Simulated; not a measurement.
**Band-structure calculation, with input and output: Li4NCl (part 1 of 2)**

- system: Li4NCl (R-3m, 6 atoms in the cell)
- method: DFT, HSE06, plane waves, PAW, no spin polarisation (unnamed code)

The structure derives from a Materials Project entry. The geometry comes from this level: r2SCAN.

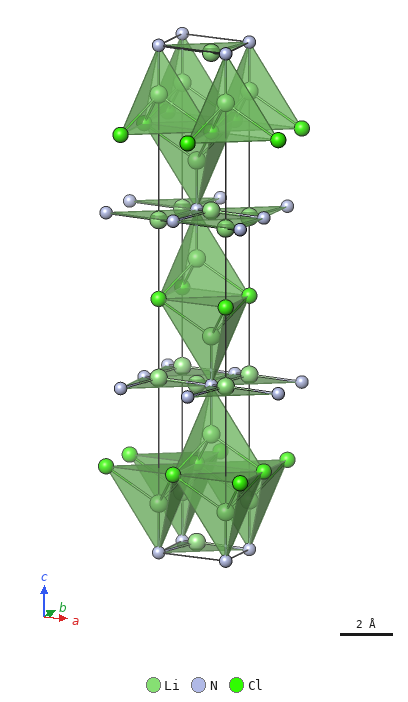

*The structure (polyhedral view of the cell 3 times as large as that of the calculation, set on its symmetry axes, seen slightly off an axis; polyhedra are completed across the faces of the cell). An atom can appear more than once, as a periodic image.*

### Input file
```yaml
crystal:
  lattice:
    - [1.8123928448, 1.0463854968, 6.5701695988]
    - [-1.8123928448, 1.0463854968, 6.5701695988]
    - [0.0, -2.0927709936, 6.5701695988]
  atoms:
    - { symbol: Li, position: [0.9033705179, 0.9033705179, 0.9033705179] }
    - { symbol: Li, position: [0.0966294821, 0.0966294821, 0.0966294821] }
    - { symbol: Li, position: [0.655733511, 0.655733511, 0.655733511] }
    - { symbol: Li, position: [0.344266489, 0.344266489, 0.344266489] }
    - { symbol: "N", position: [0.0, 0.0, 0.0] }
    - { symbol: Cl, position: [0.5, 0.5, 0.5] }
kpoints:
  mp_grid: { grid: [6, 6, 6] }
  band_path:
    path:
      - [0.0, 0.0, 0.0]
      - [0.5, 0.5, 0.5]
      - [0.8164235126, 0.1835764874, 0.5]
      - [0.5, -0.1835764874, 0.1835764874]
      - [0.5, 0.0, 0.0]
      - [0.3417882437, -0.3417882437, 0.0]
      - [0.6582117563, 0.0, 0.3417882437]
      - [0.5, 0.0, 0.5]
      - [-0.010417, -0.010417, -0.010417]
      - [0.0, 0.5, 0.5]
    npoints: 1
hamiltonian:
  xc: hse06
scf:
  occupations: { method: fixed }
  n_extra_bands: 5
output:
  forces: true
  stress: true
  eigenvalues: true
  write_density: true
  write_potential: true
  elf: true
  volumetric_format: npy
```

Run on 4 threads of Arm Neoverse V1, 24 GiB of memory available, shared host.

Launched with:
```bash
dft run input.yaml --threads 4 --pin off --max-ram 5529MiB --backend cpu --events-out ev --progress --plain --runs-dir out
```

### Output
```
Warning: output.stress: scf.convergence.dr2_threshold = 1e-7 eV (the SCF's general default) is looser than the 6e-10 eV advised for a printed stress (1e-10 eV for each atom of the cell: 6). What an SCF threshold leaves in a stress goes as its square root, and in the free energy as the threshold itself, and one threshold admits the most on a small cell: of the crystals measured, under no hybrid functional and no lock of the moments, on runs that ended without the residual-converged pass, on stresses that held no estimate of that error, the worst erred by over 100 MPa in a component at 1e-7 eV an atom and by under 5 at 1e-10. Set scf.convergence.dr2_threshold to 6e-10 eV or tighter. The threshold is an SCF's pass mark: one that does not reach it within its budget of iterations ends unconverged, or closes short of it on a stop that the run arms, and scf.convergence.dr2_threshold's page says what that costs each kind of run
Warning: output.stress: scf.exx.energy_threshold = 1e-6 eV is looser than the 6e-8 eV advised for a stress under a hybrid functional (1e-8 eV for each atom of the cell: 6). Every SCF of the exchange loop can meet its threshold on dr2 while the loop round them stops early: no threshold on dr2 bounds what that leaves in the stress. Set scf.exx.energy_threshold to 6e-8 eV or tighter. The threshold is the loop's pass mark: a loop that does not reach it within its budget of cycles ends unconverged, and scf.exx.energy_threshold's page has the law
basis.fft_grid_basis auto: the FFT boxes are laid along the combinations [[1, -1, 0], [0, 1, 0], [0, -1, 1]] of the cell's own vectors, 3.625, 6.895 and 3.625 Å long. The dense box has 25×48×25 points. Along the cell's own vectors, as sized, it would have 48×48×48, 3.69 times as many. Of the 12 symmetry operations that the crystal satisfies within crystal.symmetry.tolerance (time reversal apart; of a slab, those that keep its plane) the dense box along the cell's own vectors carries 12, and the one as laid loses 8 of those. basis.fft_grid_basis: typed keeps the cell's own vectors: state it where this run's energies or levels are differenced outside the engine with another run's, or held beside a run that keeps those vectors. Those combinations have planes normal to reciprocal vector 3, as the cell's own vectors have. Each planar average written beside output.write_density, output.write_potential has a row for each plane of the box: 25. The volumetric files lie along those combinations, not along the cell's own vectors: a cube or XSF file states them, and fields.json those of NumPy files.
scf.n_extra_bands = 5 over 12 filled bands (N_el = 24.0): the run solves 17 bands
Engine: dft, aarch64-unknown-linux-gnu
Pseudopotentials: kind: paw
Pseudopotential: Li, paw, valence charge 3, recommended cutoff 420 eV (normal), Li.paw
Pseudopotential: N, paw, valence charge 5, recommended cutoff 420 eV (normal), N.paw
Pseudopotential: Cl, paw, valence charge 7, recommended cutoff 420 eV (normal), Cl.paw
Functional definition: HSE06
  parameter a = 0.25
  parameter omega = 0.11/bohr
  exchange = pbe_x - a*pbe_x_sr(omega) + a*exact_x_sr(omega)
  correlation = pbe_c
davidson cushion auto → on  (no smearing: the cushion is to keep the highest requested band from converging to the state above it; pin scf.eigensolver.cushion to override)
Crystal: 6 atoms, lattice volume = 74.760 Å³
Basis set: ecut = 420 eV, 1449 PW (Γ), FFT grids on a1−a2, a2, −a2+a3, exchange–correlation on 50×96×50 points (8 copies of the dense FFT grid, shifted against one another)
Bands: 17, of which v1, the nominal top of the filled ones, is band 12 counted from 1 (11 counted from 0)
Symmetry: 12 space group operations
Space group: R-3m (ITA 166), of the structure as read, at distance tolerance 4.2e-5 Å
k-points: 32 of 216
Non-local potential: Li, projectors of the file, l = 0: 3, l = 1: 2, l = 2: 1
Non-local potential: N, projectors of the file, l = 0: 2, l = 1: 2, l = 2: 1
Non-local potential: Cl, projectors of the file, l = 0: 2, l = 1: 2, l = 2: 2
PAW form: soft (Blöchl's): semilocal exchange-correlation on the pseudo side does not see the compensation charge
PAW frozen core: N, regenerated for the run's functional, and the local potential with it (the file was generated under x = pbe(κ = 0.804, μ = 0.2195149727645171), c = pbe(β = 0.06672455060314922))
PAW frozen core: Cl, regenerated for the run's functional, and the local potential with it (the file was generated under x = pbe(κ = 0.804, μ = 0.2195149727645171), c = pbe(β = 0.06672455060314922))
PAW one-centre angular grid: Li, 110 points (default); XC on 96 Gauss nodes
PAW one-centre angular grid: N, 110 points (default); XC on 64 Gauss nodes
PAW one-centre angular grid: Cl, 110 points (default); XC on 64 Gauss nodes
Initial density: superposition of atomic densities (neutral atoms: chi_scale 0, normalization atom), corrected by the library's trained network
Initial wavefunctions: pseudopotential atomic-orbital guess
Functional: x = pbe(κ = 0.804, μ = 0.2195149727645171), c = pbe(β = 0.06672455060314922), warm-up for x = pbe(κ = 0.804, μ = 0.2195149727645171) + 0.25 (exact − pbe) at short range (hse, ω = 0.20786987370883472 Å⁻¹), c = pbe(β = 0.06672455060314922); HSE06 as pw.x's `hse` composes it (authors' and Libxc's form: `xc: wpbeh`)
SCF iter   1: F=—  HF=-2287.505607 eV  |F-HF|=—  |Δ(HF+E_count)|=         —  Δρ=9.82e-4  dr2=1.79e-3  ethr=1.77e-3  ⟨swp⟩=11.0  Hψ=2861  notcnv=0
preconditioner: auto → none  [insulator: Δε(μ)=1.885 eV  Ē_g=11.106 eV  n_scr=16 (ndim 8)  ℏωp=17.2 eV  f_vac=0.000]
SCF iter   2: F=—  HF=-2287.505757 eV  |F-HF|=—  |Δ(HF+E_count)|=   1.49e-4  Δρ=1.05e-3  dr2=1.04e-3  ethr=7.47e-6  ⟨swp⟩=5.0  Hψ=1849  notcnv=0  defer=2
SCF iter   3: F=-2287.505637 eV  HF=-2287.505697 eV  |F-HF|=6.00e-5  |Δ(HF+E_count)|=   5.94e-5  Δρ=4.67e-4  dr2=1.98e-4  ethr=4.33e-6  ⟨swp⟩=3.0  Hψ=1440  notcnv=0
SCF 1 stopped early in 3 iterations: F = -2287.505637 eV  dr2 = 1.98e-4
  greatest PAW one-centre occupation: 1.000 electrons in one spin orbital (limit 2), on the Li atom at site 3 (counted from 0), in its partial waves of l = 0
Initial density: handed on by an earlier stage of this run
Initial wavefunctions: those handed on with the density
Functional: x = pbe(κ = 0.804, μ = 0.2195149727645171) + 0.25 (exact − pbe) at short range (hse, ω = 0.20786987370883472 Å⁻¹), c = pbe(β = 0.06672455060314922); HSE06 as pw.x's `hse` composes it (authors' and Libxc's form: `xc: wpbeh`)
Exchange kernel: α = 0.2500, screened, ω = 0.2079 Å⁻¹, Wigner–Seitz truncation, v(0) = 1046.3541 eV·Å³, q-mesh 6×6×6, nearest image of the exchange supercell L = 21.75 Å, pair-density grid 24×45×24, without the augmentation charges, whose exchange is taken in its separable form by FFT convolution over the k-point mesh (the finest that the files' search goes to), smooth part of the exact exchange by density-matrix convolution
Frozen-core exchange: fock
SCF iter   1: F=—  HF=-2288.377276 eV  |F-HF|=—  |Δ(HF+E_count)|=         —  Δρ=4.42e-3  dr2=2.17e-2  ethr=8.26e-6  ⟨swp⟩=6.9  Hψ=2636  notcnv=0
preconditioner: auto → none  [insulator: Δε(μ)=2.950 eV  Ē_g=11.188 eV  n_scr=16 (ndim 8)  ℏωp=16.1 eV  f_vac=0.000]
SCF iter   2: F=—  HF=-2288.372287 eV  |F-HF|=—  |Δ(HF+E_count)|=   4.99e-3  Δρ=3.65e-3  dr2=8.57e-3  ethr=8.26e-6  ⟨swp⟩=4.2  Hψ=1687  notcnv=0  defer=1
SCF iter   3: F=—  HF=-2288.370812 eV  |F-HF|=—  |Δ(HF+E_count)|=   1.47e-3  Δρ=1.20e-3  dr2=2.56e-3  ethr=8.26e-6  ⟨swp⟩=4.0  Hψ=1598  notcnv=0
SCF iter   4: F=—  HF=-2288.376141 eV  |F-HF|=—  |Δ(HF+E_count)|=   5.33e-3  Δρ=8.72e-4  dr2=1.11e-3  ethr=7.32e-6  ⟨swp⟩=3.1  Hψ=1485  notcnv=0
iter 5 solved again at ethr=4.21e-7 eV; its pass at ethr=4.39e-6 eV (dr2=1.01e-4 eV) is discarded
SCF iter   5: F=—  HF=-2288.375901 eV  |F-HF|=—  |Δ(HF+E_count)|=   2.39e-4  Δρ=2.77e-4  dr2=1.06e-4  ethr=4.21e-7  ⟨swp⟩=2.5  Hψ=2464  notcnv=0
SCF iter   6: F=—  HF=-2288.375969 eV  |F-HF|=—  |Δ(HF+E_count)|=   6.77e-5  Δρ=1.50e-4  dr2=1.34e-5  ethr=4.14e-7  ⟨swp⟩=3.7  Hψ=1519  notcnv=0
SCF iter   7: F=-2288.375967 eV  HF=-2288.375968 eV  |F-HF|=7.32e-7  |Δ(HF+E_count)|=   1.52e-6  Δρ=2.98e-5  dr2=1.49e-6  ethr=5.17e-8  ⟨swp⟩=3.0  Hψ=1387  notcnv=0
SCF 2 stopped early in 7 iterations: F = -2288.375967 eV  dr2 = 1.49e-6
  Residual-converged pass: ⟨swp⟩=3.6  Hψ=1467  notcnv=0  max |occ|·‖R‖ = 6.5e-6 eV (tolerance 6.7e-6 eV)  dr2=1.48e-6  dr2_onsite=3.29e-8  max |Δocc| = 0.0e0
hybrid outer 1: dexx = +6.224e-3 eV, tail = 1.05e-5 eV
Exchange kernel: α = 0.2500, screened, ω = 0.2079 Å⁻¹, Wigner–Seitz truncation, v(0) = 1046.3541 eV·Å³, q-mesh 6×6×6, nearest image of the exchange supercell L = 21.75 Å, pair-density grid 24×45×24, without the augmentation charges, whose exchange is taken in its separable form by FFT convolution over the k-point mesh (the finest that the files' search goes to), smooth part of the exact exchange by density-matrix convolution
Frozen-core exchange: fock
SCF iter   1: F=—  HF=-2288.376011 eV  |F-HF|=—  |Δ(HF+E_count)|=         —  Δρ=8.26e-5  dr2=6.30e-6  ethr=2.19e-7  ⟨swp⟩=3.0  Hψ=1345  notcnv=0
preconditioner: auto → none  [insulator: Δε(μ)=2.836 eV  Ē_g=11.144 eV  n_scr=16 (ndim 8)  ℏωp=16.1 eV  f_vac=0.000]
SCF iter   2: F=—  HF=-2288.376009 eV  |F-HF|=—  |Δ(HF+E_count)|=   1.48e-6  Δρ=6.17e-6  dr2=2.23e-8  ethr=2.55e-8  ⟨swp⟩=3.0  Hψ=1396  notcnv=0
SCF iter   3: F=—  HF=-2288.376009 eV  |F-HF|=—  |Δ(HF+E_count)|=   1.02e-7  Δρ=2.67e-6  dr2=6.76e-9  ethr=4.45e-11  ⟨swp⟩=5.1  Hψ=2218  notcnv=0  defer=8
SCF iter   4: F=-2288.376009 eV  HF=-2288.376009 eV  |F-HF|=6.28e-11  |Δ(HF+E_count)|=   1.03e-9  Δρ=3.93e-7  dr2=2.34e-10  ethr=2.45e-11  ⟨swp⟩=3.0  Hψ=1446  notcnv=0
SCF 3 converged in 4 iterations: F = -2288.376009 eV  dr2 = 2.34e-10
  Residual-converged pass: ⟨swp⟩=3.0  Hψ=1146  notcnv=0  max |occ|·‖R‖ = 7.6e-7 eV (tolerance 7.7e-7 eV)  dr2=2.37e-10  dr2_onsite=6.21e-11  max |Δocc| = 0.0e0
```

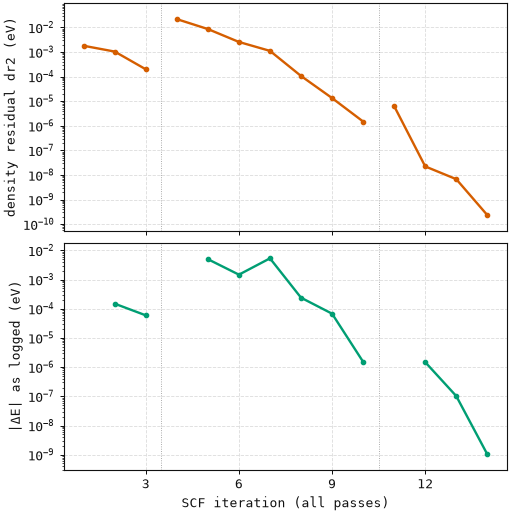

*Convergence of the self-consistent field: density residual dr2 and size of the energy change against the SCF iteration. The run starts with a semilocal functional; after that each stretch between dotted lines is one SCF of the hybrid functional between two exact rebuilds of the exchange operator by the outer loop. Early passes are stopped at a loose threshold.*

The passes take 3, 7 and 4 iterations.

The HSE06 single point behind this (6 atoms in its input) took 2.1 min (wall time) on 4 threads of Arm Neoverse V1. The machine was shared, and the unnamed code was a development build.
